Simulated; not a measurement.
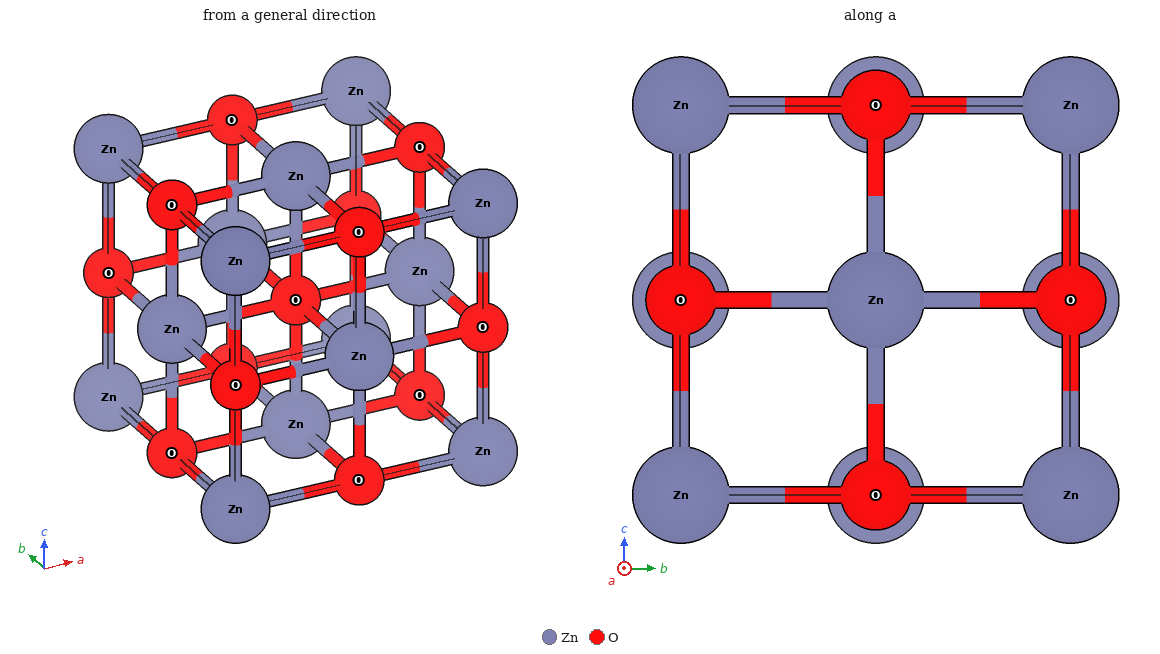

The image is a ball-and-stick drawing of a crystal, viewed from a general direction and along the a axis. Atoms at the boundary of the conventional unit cell (the box) are drawn once for each face, edge or corner they touch.

What is the chemical formula?

ZnO. The cell holds 4 Zn, 4 O, counting shared atoms by their share.

Identify the Bravais lattice.

Face-centred cubic.

Name the space group.

Fm-3m (No. 225), with Zn on 4a and O on 4b.

Which textbook structure type do you recognise?

Rock salt (NaCl type).

In how many dimensions do the bonds extend?

The bonds build a three-dimensional framework.

The cell started as a structure listed in the Materials Project, with elements exchanged, so it need not be a known form of the compound. Earlier steps of the study may have refined or changed the cell and positions. It went into a calculation with the program.

The run behind this (2 atoms in its input, 2 SCF iterations) needed 6.8 s on one thread of AMD EPYC 7R43 (Zen 3), with a peak memory of 0.38 GiB. The host was shared, and the program was a development build.
